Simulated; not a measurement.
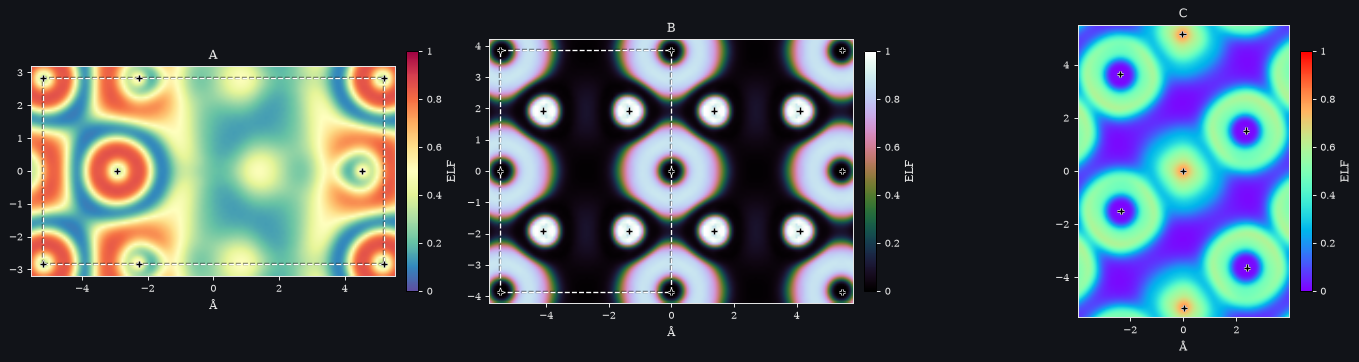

The electron localisation function of 3 systems, each on a plane through atoms (crosses mark nuclei in the plane).

Theory: Kohn-Sham DFT of a periodic cell, BLYP with D3(BJ), built-in PAW.

System 1: Te₂Au, the (010) plane of the conventional cell. Space group C2/m.

```
Au Te
1.0
    -7.24362    0.00000   -0.02237
     0.00000   -4.17235    0.00000
     0.01238    0.00000    5.15760
Au Te
2 4
Cartesian
  -3.6218 -2.0862 -0.0112
  0.0000 0.0000 0.0000
  -4.8678 0.0000 3.6200
  -1.2460 -2.0862 3.6311
  -5.9852 -2.0862 1.5041
  -2.3634 0.0000 1.5153
```

System 2: YSi, the (101) plane of the conventional cell. Space group Cmcm; a cell that goes back to a database of computed crystals (as listed there, or changed since), not necessarily the ambient phase.

```
CELL_PARAMETERS angstrom
4.23551 0.00000 0.00000
0.00000 10.37900 0.00000
0.00000 0.00000 3.78960
ATOMIC_POSITIONS crystal
Y 0.00000 0.14086 0.75000
Y 0.50000 0.64086 0.75000
Y 0.00000 0.85914 0.25000
Y 0.50000 0.35914 0.25000
Si 0.00000 0.42245 0.75000
Si 0.50000 0.92245 0.75000
Si 0.00000 0.57755 0.25000
Si 0.50000 0.07755 0.25000
```

System 3: Li₂S, the (101) plane of the conventional cell. Space group Fm-3m.

```cif
data_structure
_symmetry_space_group_name_H-M 'P 1'
_symmetry_Int_Tables_number 1
_cell_length_a 5.4603
_cell_length_b 5.4603
_cell_length_c 5.4603
_cell_angle_alpha 90.000
_cell_angle_beta 90.000
_cell_angle_gamma 90.000
_cell_volume 162.79
loop_
_atom_site_label
_atom_site_type_symbol
_atom_site_fract_x
_atom_site_fract_y
_atom_site_fract_z
_atom_site_occupancy
S1 S 0.00000 0.00000 0.00000 1
S2 S 0.50000 0.50000 0.00000 1
S3 S 0.50000 0.00000 0.50000 1
S4 S 0.00000 0.50000 0.50000 1
Li1 Li 0.75000 0.25000 0.25000 1
Li2 Li 0.25000 0.75000 0.25000 1
Li3 Li 0.25000 0.25000 0.75000 1
Li4 Li 0.75000 0.75000 0.75000 1
Li5 Li 0.25000 0.25000 0.25000 1
Li6 Li 0.75000 0.75000 0.25000 1
Li7 Li 0.75000 0.25000 0.75000 1
Li8 Li 0.25000 0.75000 0.75000 1
```

Match each panel to its system.

Answer. Panel A is system 2, YSi: the plane holds Y and Si. Y–Si (2.92 Å): the ELF peaks at about 0.80 in the valence shell of Si, 0.9 Å from its nucleus, and is about 0.30 at the midpoint. Panel B is system 3, Li₂S: the plane holds S and Li. Li–S (2.36 Å): the ELF peaks at about 0.85 in the valence shell of S, 0.9 Å from its nucleus, and falls to about 0 next to Li (a largely ionic contact). Panel C is system 1, Te₂Au: the plane holds Au and Te. Te–Au (2.81 Å): the ELF is about 0.45 at the midpoint and 0.30 at its lowest between the atoms (no shared electron pair shows on this line).

Cost: 3 timed runs behind this (BLYP+D3(BJ) cell relaxation; inputs of 3 to 4 atoms) took 2.7 to 34 s of wall time each, on 2 threads of Intel Xeon Platinum 8175M (Skylake/Cascade Lake) or Intel Xeon Platinum 8488C (Sapphire Rapids). Launch command: `dft run input.yaml --threads 2 --pin off --max-ram 5632MiB --backend cpu --events-out ev --progress --plain --runs-dir out`. The hosts were shared with other jobs. The program was a development build.
